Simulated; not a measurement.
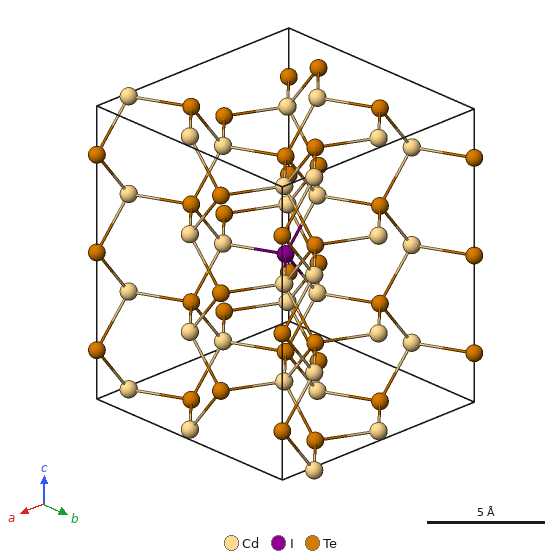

Ball-and-stick drawing of the structure, looking from a general direction. The wireframe shows the supercell. The host is CdTe, in a cell of 48 sites, and the cell is neutral.

**What defect is present?**

Iodine on a tellurium site (a substitutional impurity). It is bonded to four Cd in a tetrahedral arrangement at about 2.9 Å.

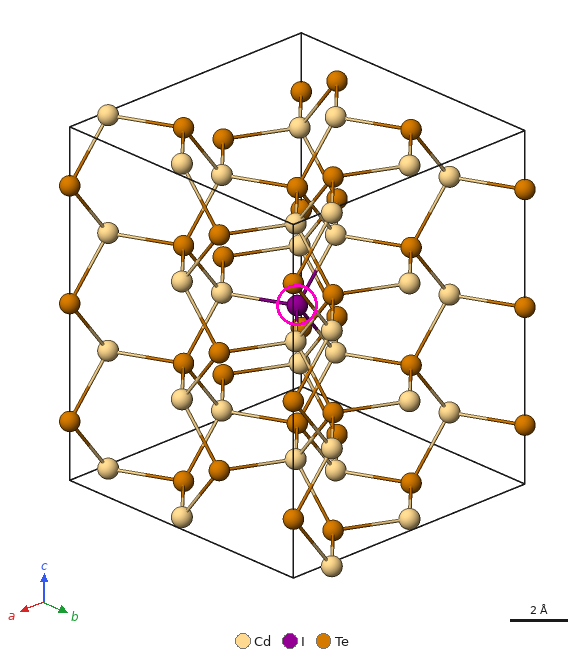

The same cell with a ring at the defect's site.

It goes back to a structure listed in the Materials Project, repeated into a supercell with a point defect put in. Earlier steps of the study may have refined or changed the cell and positions. It was set up as input for a calculation with the program.

The PBE relaxation behind this was stopped at its time limit after 12 min of wall time on 4 threads of Intel Xeon Platinum 8259CL (Skylake/Cascade Lake). Shared machine; development build.
